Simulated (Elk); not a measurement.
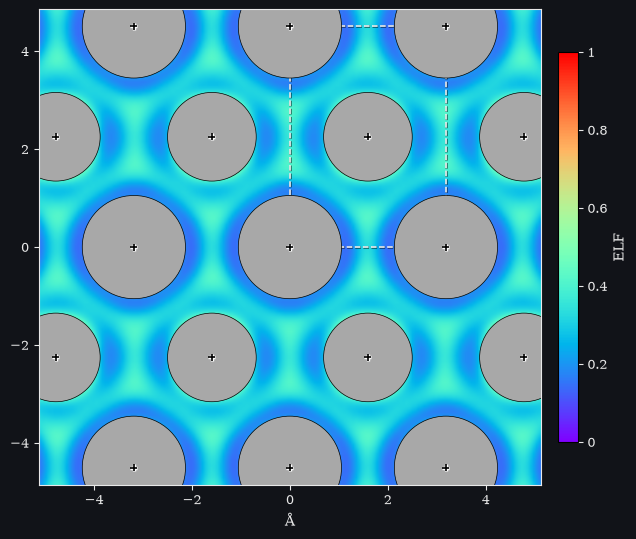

The electron localisation function on a plane through atoms (crosses mark nuclei in the plane; grey discs cover the cores).

Theory: Elk, Kohn-Sham DFT of a periodic cell, PBEsol, APW+lo converged.

Candidates:
A. TiSi, a = 3.80 Å, b = 3.61 Å, c = 4.28 Å, α = 90.00°, β = 90.00°, γ = 90.00°. Space group Amm2; a structure from a database of computed crystals, not necessarily the ambient phase.
B. TaRu, a = 3.19 Å, b = 3.19 Å, c = 3.19 Å, α = 90.00°, β = 90.00°, γ = 90.00°. Space group Pm-3m.
C. AlCu, a = 3.00 Å, b = 3.00 Å, c = 3.00 Å, α = 90.00°, β = 90.00°, γ = 90.00°. Space group Pm-3m; a structure from a database of computed crystals, not necessarily the ambient phase.

> Which system is this?

Candidate B: TaRu on the (101) plane of the conventional cell, which holds Ta and Ru. Ta–Ru (2.76 Å): the ELF is about 0.30 at the midpoint (no localised pair shows between them).

Run times: 3 timed runs behind this (PBEsol single point; inputs of 2 atoms) took 31 s to 8.1 min of wall time each, on 2 threads of Arm Neoverse V1 or Arm Neoverse V2. Launch command: `OMP_NUM_THREADS=2 elk`. The hosts were shared, so the times are rough.
